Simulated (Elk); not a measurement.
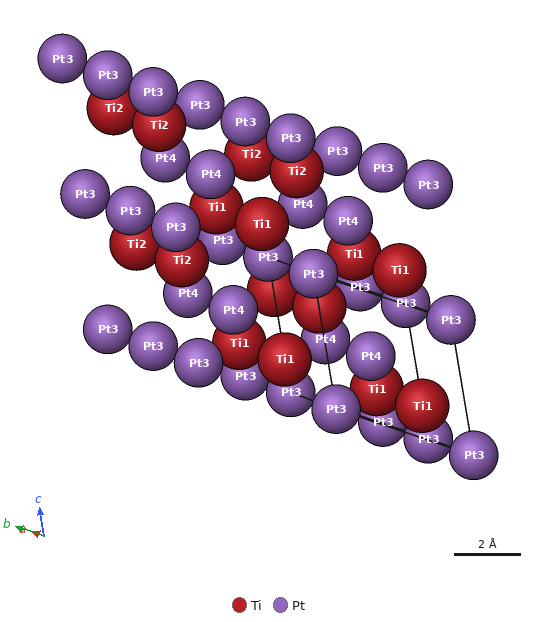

Figure 1. The input geometry (spheres-only view of the cell of the calculation, repeated 2 × 2 × 2, seen at an oblique angle; atoms are numbered from 1 in the order of the input).

**Run report: TiPt, density-of-states calculation**

- system: TiPt (4 atoms in the cell)
- method: DFT, PBEsol, all-electron APW+lo, core hole, Dirac cores, scalar-relativistic bands, no spin polarisation (Elk 11.2.3 (patched build))

The structure derives from an entry of the Crystallography Open Database. It belongs to a series of runs on one base structure; here: hole of 1 electron in 2p3/2 of atom 3 (Pt).

### Input (elk.in)
```
tasks
  0
  10

xctype
  22

rgkmax
  7.0

gmaxvr
  12.0

lmaxapw
  8

lmaxo
  6

lmaxi
  3

nrmtscf
  1.5

nempty
  10

epspot
  1e-06

epsengy
  1e-05

maxscl
  120

lradstp
  4

swidth
  0.003

sppath
  './'

avec
  0.00000000000 6.03200578981 6.03200578981
  6.03200578981 0.00000000000 6.03200578981
  6.03200578981 6.03200578981 0.00000000000

atoms
  3
  'Ti.in'
  2
  0.250000000000 0.250000000000 0.250000000000   0.000 0.000 0.000
  0.750000000000 0.750000000000 0.750000000000   0.000 0.000 0.000
  'Pt_h1.in'
  1
  0.000000000000 0.000000000000 0.000000000000   0.000 0.000 0.000
  'Pt.in'
  1
  0.500000000000 0.500000000000 0.500000000000   0.000 0.000 0.000

ngridk
  7 7 7

wplot
  150 100 1
  -0.45 0.75
```

Run as:
```bash
OMP_NUM_THREADS=1 elk
```

### Standard output
```
┌─────────────────────────────────┐
│ Elk code version 11.2.3 started │
└─────────────────────────────────┘

Info(readinput): the functional depends on the density's gradient
 twice the muffin-tin radial points are taken where nrmtscf is not given

┌──────────────────┐
│ Current task : 0 │
└──────────────────┘

Warning(gndstate): core states of species 2 leak from the muffin-tin :   0.2284703934E-03

Warning(gndstate): core states of species 3 leak from the muffin-tin :   0.3120819343E-03

┌───────────────────┐
│ Current task : 10 │
└───────────────────┘

Info(writedos):
 Total density of states written to TDOS.OUT

 Partial density of states written to PDOS_Sss_Aaaaa.OUT
 for all species and atoms

 Spin-quantisation axis :    0.000000000       0.000000000       1.000000000

 Eigenvalues of a random matrix symmetrised with the site
 symmetries in the Yₗₘ basis written to ELMIREP.OUT for all
 species and atoms. Degenerate eigenvalues correspond to
 irreducible representations of each site symmetry group

 Interstitial density of states written to IDOS.OUT

 Fermi energy is at zero in plots

 DOS units are states/Hartree/unit cell

┌──────────────────┐
│ Elk code stopped │
└──────────────────┘
```

### INFO.OUT (set-up, first and last loops)
```
┌─────────────────────────┐
│ Elk code version 11.2.3 │
└─────────────────────────┘

All units are atomic (Hartree, Bohr, etc.)

┌─────────────────────────────────────────────────┐
│ Ground-state run starting from atomic densities │
└─────────────────────────────────────────────────┘

Lattice vectors :
   0.000000000       6.032005790       6.032005790
   6.032005790       0.000000000       6.032005790
   6.032005790       6.032005790       0.000000000

Reciprocal lattice vectors :
 -0.5208205634      0.5208205634      0.5208205634
  0.5208205634     -0.5208205634      0.5208205634
  0.5208205634      0.5208205634     -0.5208205634

Unit cell volume      :    438.9501935
Brillouin zone volume :   0.5650987677

Muffin-tin inner radius fraction :   0.1000000000E-01

Nuclei treated as point charges

Species : 1 (Ti)
 parameters loaded from : Ti.in
 name : titanium
 nuclear charge    :   -22.00000000
 electronic charge :    22.00000000
 atomic mass :    87256.20317
 muffin-tin radius :    2.290000000
 number of radial points in muffin-tin :    749
 inner part over the whole radius :   0.9306612033E-02
 number on inner part of muffin-tin    :    529
 approximate nuclear radius :   0.6805665174E-04
 number of mesh points to nuclear radius :    259
 atomic positions (lattice), magnetic fields (Cartesian) :
  1 :   0.25000000  0.25000000  0.25000000    0.00000000  0.00000000  0.00000000
  2 :  -0.25000000 -0.25000000 -0.25000000    0.00000000  0.00000000  0.00000000

Species : 2 (Pt_h1)
 parameters loaded from : Pt_h1.in
 name : platinum
 nuclear charge    :   -78.00000000
 electronic charge :    78.00000000
 atomic mass :    355605.4401
 muffin-tin radius :    2.670000000
 number of radial points in muffin-tin :   1049
 inner part over the whole radius :   0.9563674642E-02
 number on inner part of muffin-tin    :    757
 approximate nuclear radius :   0.1029052813E-03
 number of mesh points to nuclear radius :    411
 atomic positions (lattice), magnetic fields (Cartesian) :
  1 :   0.00000000  0.00000000  0.00000000    0.00000000  0.00000000  0.00000000

Species : 3 (Pt)
 parameters loaded from : Pt.in
 name : platinum
 nuclear charge    :   -78.00000000
 electronic charge :    78.00000000
 atomic mass :    355605.4401
 muffin-tin radius :    2.670000000
 number of radial points in muffin-tin :   1049
 inner part over the whole radius :   0.9563674642E-02
 number on inner part of muffin-tin    :    757
 approximate nuclear radius :   0.1029052813E-03
 number of mesh points to nuclear radius :    411
 atomic positions (lattice), magnetic fields (Cartesian) :
  1 :   0.50000000  0.50000000  0.50000000    0.00000000  0.00000000  0.00000000

Total number of atoms per unit cell :    4
Total muffin-tin volume :    260.0665020
 ratio of muffin-tin to unit cell volume :   0.5924738294

Spin treatment :
 spin-unpolarised

Number of Bravais lattice symmetries :   48
Number of crystal symmetries         :   48
Crystal has inversion symmetry
Real symmetric eigensolver will be used

k-point grid :      7     7     7
k-point offset :    0.000000000       0.000000000       0.000000000
k-point set is reduced with full crystal symmetry group
Total number of k-points :       20

Muffin-tin radius times maximum |G+k| :    7.000000000
 using average radius
Maximum |G+k| for APW functions       :    2.822580645
Maximum (1/2)|G+k|²                   :    3.983480749
Maximum |G| for potential and density :    12.00000000
Constant for pseudocharge density :    8
 order of it for each species :   15  15  15
 order of it for pair densities of each species (exact exchange by exxq0 0: 15) :    8  11  11
Radial integration step length :    4

G-vector grid sizes :     35    35    35
Number of G-vectors :    12675

Maximum angular momentum used for
 APW functions            :    8
 outer part of muffin-tin :    6
 inner part of muffin-tin :    3

Total nuclear charge    :   -200.0000000
Total core charge       :    115.0000000
Total valence charge    :    85.00000000
Total excess charge     :    0.000000000
Total electronic charge :    200.0000000

Effective Wigner radius, rₛ :   0.8061803591

Number of empty states         :     40
Total number of valence states :     83
Total number of core states    :    116

Third-order local-orbitals added for an l without core states : T
Total number of local-orbitals :    112

Exchange-correlation functional :     22     0     0
 PBEsol, Phys. Rev. Lett. 100, 136406 (2008)
 gradient requirement :    1
 generalised gradient approximation (GGA)

Smearing type :    3
 Fermi-Dirac
Smearing width :   0.3000000000E-02
Effective electronic temperature (K) :    947.3250744

Mixing type :    3
 Broyden mixing, J. Phys. A: Math. Gen. 17, L317 (1984)

Kohn-Sham potential initialised from atomic data

┌──────────────────────────────┐
│ Self-consistent loop started │
└──────────────────────────────┘

┌─────────────────┐
│ Loop number : 1 │
└─────────────────┘

Energies :
 Fermi                       :     0.23435313157241
 sum of occupied eigenvalues :     -23404.755188127
 electron kinetic            :      43470.825837621
 core electron kinetic       :      41645.957345390
 Coulomb                     :     -80859.275158958
 Coulomb potential           :     -65907.989267081
 nuclear-nuclear             :     -3545.6885913296
 electron-nuclear            :     -88802.773540715
 Hartree                     :      11489.186973087
 Madelung                    :     -47905.280525417
 xc potential                :     -967.59175866669
 exchange                    :     -763.35676080054
 correlation                 :     -12.931829492296
 electron entropic           :    -0.51271077285911E-02
 total energy                :     -38164.743038738

Charges :
 core                        :    115.0000000
 valence                     :    85.00000000
 interstitial                :    6.289442820
 muffin-tins (core leakage)
  species : 1 (Ti)
   atom 1                    :    20.29587234     ( -0.7469121677E-06)
   atom 2                    :    20.29587234     ( -0.7469121677E-06)
  species : 2 (Pt_h1)
   atom 1                    :    76.51976517     (  0.2641904278E-03)
  species : 3 (Pt)
   atom 1                    :    76.59904733     (  0.3567227036E-03)
 total in muffin-tins        :    193.7105572
 total calculated charge     :    199.9983359
 total charge                :    200.0000000
 error                       :   0.1664081566E-02

┌─────────────────┐
│ Loop number : 2 │
└─────────────────┘

Energies :
 Fermi                       :     0.23536588223898
 sum of occupied eigenvalues :     -23405.226474226
 electron kinetic            :      43471.679302242
 core electron kinetic       :      41646.033039283
 Coulomb                     :     -80860.350750910
 Coulomb potential           :     -65906.067112887
 nuclear-nuclear             :     -3545.6885913296
 electron-nuclear            :     -88806.885489683
 Hartree                     :      11492.223330103
 Madelung                    :     -47907.317194466
 xc potential                :     -970.83866358023
 exchange                    :     -763.40725535719
 correlation                 :     -12.932367654508
 electron entropic           :    -0.50164373763010E-02
 total energy                :     -38165.016088118

Charges :
 core                        :    115.0000000
 valence                     :    85.00000000
 interstitial                :    6.265783947
 muffin-tins (core leakage)
  species : 1 (Ti)
   atom 1                    :    20.26713943     ( -0.7469141909E-06)
   atom 2                    :    20.26713943     ( -0.7469141909E-06)
  species : 2 (Pt_h1)
   atom 1                    :    76.55580427     (  0.2629407339E-03)
  species : 3 (Pt)
   atom 1                    :    76.64413292     (  0.3552268228E-03)
 total in muffin-tins        :    193.7342161
 total calculated charge     :    199.9983612
 total charge                :    200.0000000
 error                       :   0.1638824845E-02

RMS change in Kohn-Sham potential (target) :   0.3550937060     (  0.1000000000E-05)
Absolute change in total energy (target)   :   0.2730493798     (  0.1000000000E-04)

[... loops left out ...]

┌──────────────────┐
│ Loop number : 20 │
└──────────────────┘

Energies :
 Fermi                       :     0.35086332318317
 sum of occupied eigenvalues :     -23397.303619589
 electron kinetic            :      43497.066497525
 core electron kinetic       :      41647.943100539
 Coulomb                     :     -80883.783019435
 Coulomb potential           :     -65870.766314195
 nuclear-nuclear             :     -3545.6885913296
 electron-nuclear            :     -88890.155698236
 Hartree                     :      11552.061270131
 Madelung                    :     -47948.399862338
 xc potential                :     -1023.6038029181
 exchange                    :     -764.76989605291
 correlation                 :     -12.942780134939
 electron entropic           :    -0.44122239302539E-02
 total energy                :     -38164.433610322

Charges :
 core                        :    115.0000000
 valence                     :    85.00000000
 interstitial                :    5.563584210
 muffin-tins (core leakage)
  species : 1 (Ti)
   atom 1                    :    20.04897668     ( -0.7469793584E-06)
   atom 2                    :    20.04897668     ( -0.7469793584E-06)
  species : 2 (Pt_h1)
   atom 1                    :    77.16849982     (  0.2284703938E-03)
  species : 3 (Pt)
   atom 1                    :    77.16996260     (  0.3120819378E-03)
 total in muffin-tins        :    194.4364158
 total calculated charge     :    199.9986979
 total charge                :    200.0000000
 error                       :   0.1302099083E-02

RMS change in Kohn-Sham potential (target) :   0.1489579307E-07 (  0.1000000000E-05)
Absolute change in total energy (target)   :   0.9204377420E-06 (  0.1000000000E-04)

Convergence targets achieved

┌──────────────────┐
│ Loop number : 21 │
└──────────────────┘

Energies :
 Fermi                       :     0.35086331791661
 sum of occupied eigenvalues :     -23397.303621099
 electron kinetic            :      43497.066495975
 core electron kinetic       :      41647.943099354
 Coulomb                     :     -80883.783019801
 Coulomb potential           :     -65870.766313003
 nuclear-nuclear             :     -3545.6885913296
 electron-nuclear            :     -88890.155700208
 Hartree                     :      11552.061271737
 Madelung                    :     -47948.399863299
 xc potential                :     -1023.6038040713
 exchange                    :     -764.76989606192
 correlation                 :     -12.942780135117
 electron entropic           :    -0.44122238978869E-02
 total energy                :     -38164.433612246

Charges :
 core                        :    115.0000000
 valence                     :    85.00000000
 interstitial                :    5.563584200
 muffin-tins (core leakage)
  species : 1 (Ti)
   atom 1                    :    20.04897667     ( -0.7469783245E-06)
   atom 2                    :    20.04897667     ( -0.7469783245E-06)
  species : 2 (Pt_h1)
   atom 1                    :    77.16849981     (  0.2284703934E-03)
  species : 3 (Pt)
   atom 1                    :    77.16996265     (  0.3120819343E-03)
 total in muffin-tins        :    194.4364158
 total calculated charge     :    199.9986979
 total charge                :    200.0000000
 error                       :   0.1302099013E-02

┌──────────────────────────────┐
│ Self-consistent loop stopped │
└──────────────────────────────┘

Warning : core states of species 2 leak from the muffin-tin :   0.2284703934E-03

Warning : core states of species 3 leak from the muffin-tin :   0.3120819343E-03

Wrote STATE.OUT
```

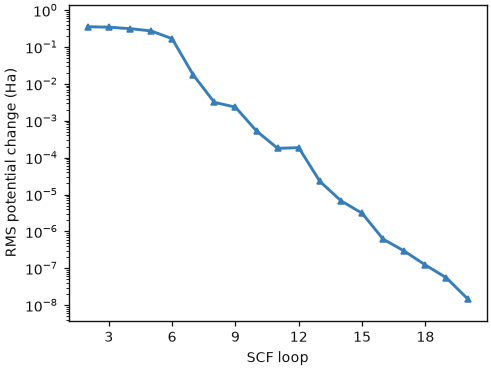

Figure 2. Convergence of the self-consistent field: RMS potential change against the SCF loop. The residual falls almost steadily, with no more than small rises.

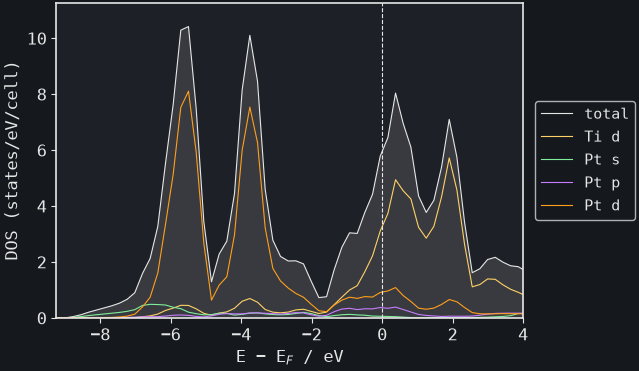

Figure 3. Density of states (resolved by atom and angular momentum inside the muffin-tin spheres), with energies from the Fermi level.

### Results in brief

- outcome: converged
- space group (tolerance 0.01 Å): Pm-3m (221)
- total energy: −38164.433612 hartree
- Fermi energy: 0.350863 hartree
- hardware: 1 thread of Arm Neoverse V2, 24 GiB of memory available, shared host
- wall time: 41 s
- peak memory: 0.08 GiB

The program warns: core states of species 2 leak from the muffin-tin; core states of species 3 leak from the muffin-tin. Spin–orbit coupling is left out, which matters for Pt.
